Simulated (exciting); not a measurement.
**Energy of AlAs along an even scaling of the cell**

System: AlAs (F-43m, 2 atoms in the cell).
Method: Kohn-Sham DFT of a periodic cell, PBE, all-electron LAPW+lo, shipped species files, no spin polarisation (exciting sodium).

The 7 runs differ only in the geometry, by an even scaling of the cell at fixed fractional positions. The structure derives from an entry of the Crystallography Open Database.

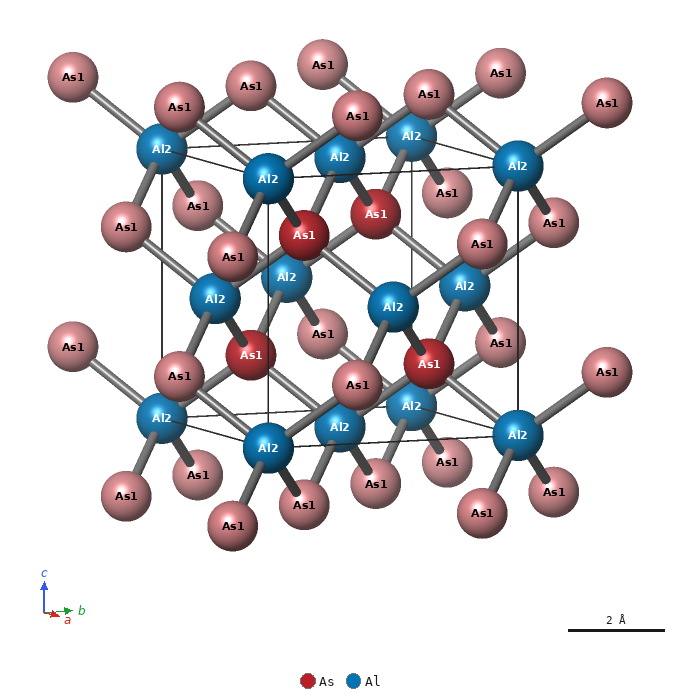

Figure 1. The structure of run 4 (ball-and-stick view of the cell 4 times as large as that of the calculation, set on its symmetry axes, seen slightly off an axis; neighbours outside the cell are drawn fainter; atoms are numbered from 1 in the order of the input).

**Input of run 4**
```
<input>
  <title>AlAs</title>
  <structure speciespath="./" tshift="false">
    <crystal scale="1">
      <basevect>0.000000000000 5.348680823141 5.348680823141</basevect>
      <basevect>5.348680823141 0.000000000000 5.348680823141</basevect>
      <basevect>5.348680823141 5.348680823141 0.000000000000</basevect>
    </crystal>
    <species speciesfile="As.xml" rmt="2">
      <atom coord="0.750000000000 0.750000000000 0.750000000000"/>
    </species>
    <species speciesfile="Al.xml" rmt="2">
      <atom coord="0.000000000000 0.000000000000 0.000000000000"/>
    </species>
  </structure>
  <groundstate do="fromscratch" ngridk="8 8 8" rgkmax="9" gmaxvr="14" lmaxapw="10" lmaxmat="10" lmaxvr="8" xctype="GGA_PBE" stype="Fermi Dirac" swidth="0.00183747" nempty="10" ValenceRelativity="iora*" epsengy="1e-05" epspot="1e-05" maxscl="60" tforce="true" outputlevel="normal"/>
  <properties>
    <chargedensityplot>
      <plot3d>
        <box grid="21 21 21">
          <origin coord="0 0 0"/>
          <point coord="1 0 0"/>
          <point coord="0 1 0"/>
          <point coord="0 0 1"/>
        </box>
      </plot3d>
    </chargedensityplot>
    <elfplot>
      <plot3d>
        <box grid="21 21 21">
          <origin coord="0 0 0"/>
          <point coord="1 0 0"/>
          <point coord="0 1 0"/>
          <point coord="0 0 1"/>
        </box>
      </plot3d>
    </elfplot>
    <exccplot>
      <plot3d>
        <box grid="21 21 21">
          <origin coord="0 0 0"/>
          <point coord="1 0 0"/>
          <point coord="0 1 0"/>
          <point coord="0 0 1"/>
        </box>
      </plot3d>
    </exccplot>
  </properties>
</input>
```

Command:
```bash
OMP_NUM_THREADS=1 exciting_smp
```

Lattice vectors (Å) and fractional positions of run 4:
```
   0.000000    2.830400    2.830400
   2.830400    0.000000    2.830400
   2.830400    2.830400    0.000000
As  0.750000  0.750000  0.750000
Al  0.000000  0.000000  0.000000
```

Run 6 has the same physical settings and fractional positions; its lattice vectors (Å) are:
```
   0.000000    2.867646    2.867646
   2.867646    0.000000    2.867646
   2.867646    2.867646    0.000000
```

**Results, with one run withheld**

```tsv
run	volume per atom (Å³)	free energy per atom, from the lowest run given (meV)	gap on the mesh (eV)
1	21.314	48.91	1.34
2	21.768	29.10	1.38
3	22.221	14.62	1.42
4	22.675	4.95	1.45
5	23.128	0.00	1.48
6	23.582	?	?
7	24.035	1.35	1.55
```

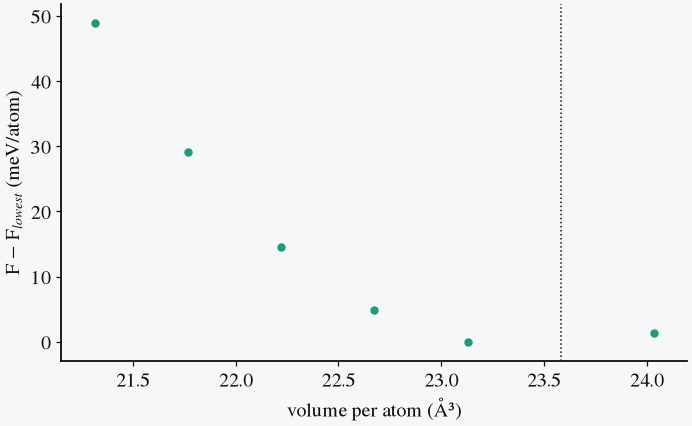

Figure 2. Free energy per atom of the runs given; the dotted line marks run 6.

What should run 6 give?

A cubic polynomial in V^(−2/3) (the Birch–Murnaghan form), fitted to the 6 runs given, misses them by at most 0.10 meV per atom. With x = V^(−2/3) − 0.12549 Å⁻², it reads F = 8.2836 + 5372.1 x + 7.5614e+05 x² + 1.0374e+05 x³ (meV per atom). At run 6 it gives −1.18 meV per atom, and the run itself gives −1.19. The fit has its minimum at 23.486 Å³ per atom, where V d²F/dV² gives 68.1 GPa: the bulk modulus at this level, since symmetry fixes the shape and the positions. The gap on the mesh goes, without turning, from 1.34 eV in run 1 to 1.55 eV in run 7; run 6 has 1.52 eV. These are gaps of this functional on this mesh, which can miss the band edges; they aren't the measured gap.

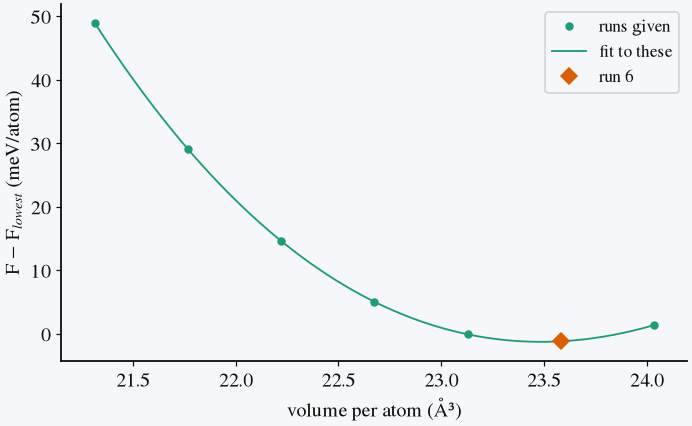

Figure 3. The fit and the withheld run.

**Some lines of the output (run 6)**
```
[...]
 Fermi energy                               :         0.17591003
 Estimated fundamental gap                  :         0.05571284
 Absolute change in total energy   (target) :  0.138460E-03  ( 0.100000E-04)
 Total energy                               :     -2503.95519013
 Fermi energy                               :         0.17590998
 Estimated fundamental gap                  :         0.05571288
 Absolute change in total energy   (target) :  0.390827E-04  ( 0.100000E-04)
 Total energy                               :     -2503.95518290
 Fermi energy                               :         0.17590999
 Estimated fundamental gap                  :         0.05571286
 Absolute change in total energy   (target) :  0.723020E-05  ( 0.100000E-04)
 Total energy                               :     -2503.95518320
 Absolute change in total energy   (target) :  0.303252E-06  ( 0.100000E-04)
 Total energy                               :     -2503.95518269
```

Wall-clock times with 2 atoms in the input: PBE equation of state (6 runs), 2.2 to 2.9 min each; PBE single point, 2.9 min. They ran on one thread of Intel Xeon Platinum 8488C (Sapphire Rapids). Each time covers all that its run computed. The hosts were shared with other jobs, which can slow a run.
